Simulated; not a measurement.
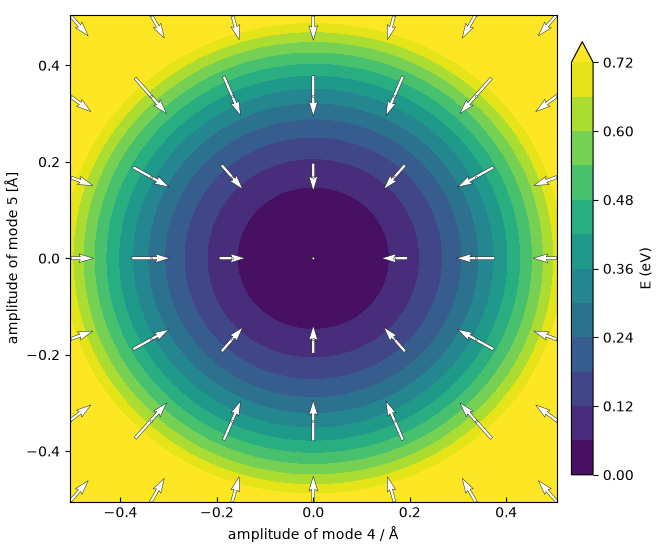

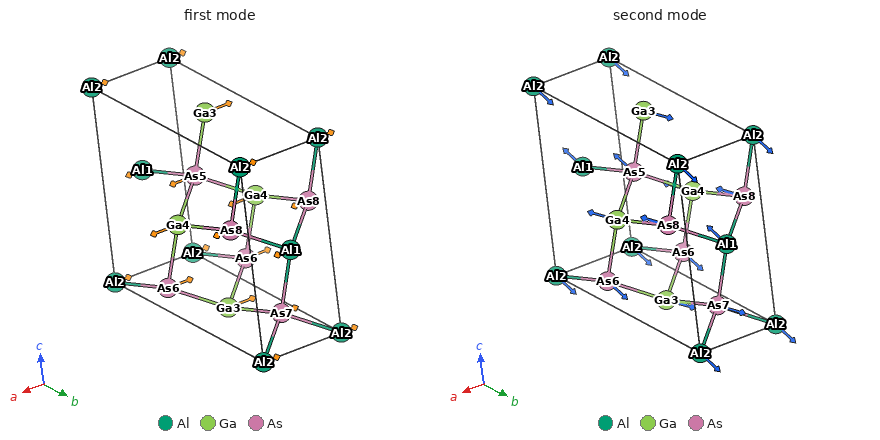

Energy landscape of AlGaAs2 (R3m, No. 160; 8 atoms in the cell). The energy is mapped over two normal modes frozen in (zone-centre modes of the 8-atom cell of this scan, which folds in the wave vector (0, 1/2, 1/2) of the primitive cell). Coordinates scanned: (1) amplitude of mode 4 (63 cm⁻¹), largest displacement; (2) amplitude of mode 5 (64 cm⁻¹), largest displacement. Nothing is relaxed (the cell and all other modes fixed). The grid has 7 × 7 points; 16 points were computed and 33 follow by symmetry. Points are written as (first, second). Energies: eV per cell, counted from the lowest grid point. The band gap closes in part of the range. The calculation used DFT PBE, scalar-relativistic, plane waves, PAW. Settings: cutoff 420 eV, k-mesh 8×4×4 in the order of the run's cell vectors, gaussian smearing 0.05 eV, no spin polarisation.

Drawn: filled contours, dots at the grid points, arrows along the force (downhill), their lengths compressed, one colour for all values above the top of the scale. Between grid points the surface is interpolated. The second picture is the structure at the lowest point

**What does the map say about the system?**

The lowest grid point is at (0.000 Å, 0.000 Å). No other kind of well shows on this grid. The highest grid point, (−0.505 Å, −0.505 Å), lies 1.45 eV above the lowest.

Each point was launched as `dft run input.yaml --threads 2 --pin off --max-ram 4096MiB --backend cpu --events-out ev --progress --plain --runs-dir out`. Time for the 16 points that were run: 21 min on 2 threads of Arm Neoverse N1, on a shared host.

PAW datasets: the set soft_1.
